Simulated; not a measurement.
System: WN2, space group R-3m (No. 166), 3 atoms in the cell.

Space group R-3m:H (No. 166). a = 2.890 Å, b = 2.890 Å, c = 16.400 Å, α = 90.00°, β = 90.00°, γ = 120.00°
| atom | site | symmetry | x | y | z |
| --- | --- | --- | --- | --- | --- |
| W | 3a | -3m | 0.0000 | 0.0000 | 0.0000 |
| N | 6c | 3m | 0.3333 | 0.6667 | 0.8437 |

Level of theory: DFT, PBE, PAW with the program's default frozen-core files, scalar-relativistic, no spin polarisation, 15×15×15 k mesh.

What will the band structure and density of states look like? The path is Γ–T–H2–H0–L–Γ–S0–S2–F.

A metal: 2 bands cross the Fermi level along this path. The last band that the electron count would fill rises to 0.30 eV above the Fermi level between H0 and L, leaving holes there, and the next band dips to 0.39 eV below it at H2, holding electrons: an overlap of 0.69 eV. Bands cross the Fermi level on Γ–T, T–H2, H0–L, L–Γ, Γ–S0 and S2–F, and not on H2–H0 and S0–S2. The density of states at the Fermi level is about 2.1 per eV and cell (mean within 0.25 eV), or 0.71 per atom.

The atoms aren't at rest in this cell (largest force 0.6 eV/Å), so the relaxed material can differ. The cell is at −19 GPa in this functional. Spin-orbit coupling is left out, which matters for W.

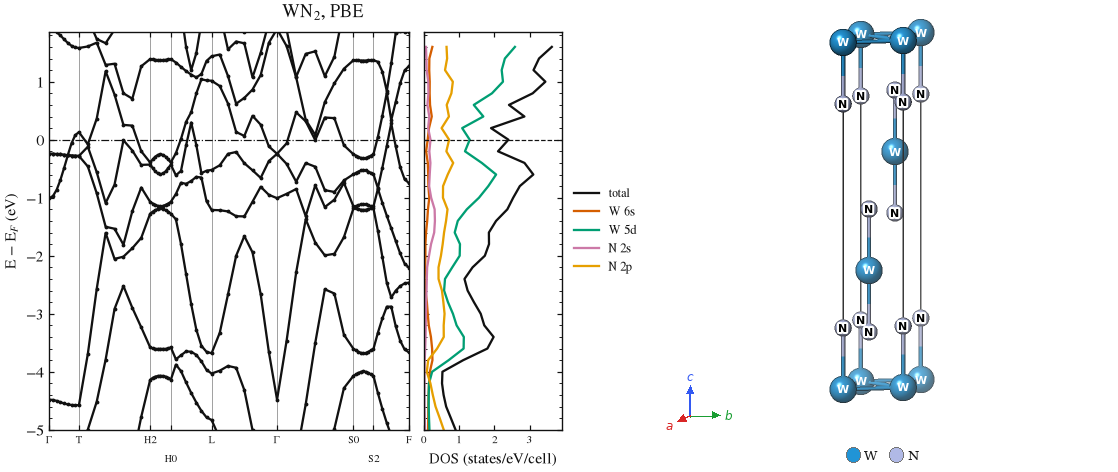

Band structure and density of states, beside the structure. Energies are counted from the Fermi level. The path runs straight from each named point to the next. The partial curves are projected on Löwdin-orthogonalised atomic shells.

Run time: the run behind this (3 atoms in its input) took 30 s (wall time) on one thread (processor not recorded). The program was a development build.
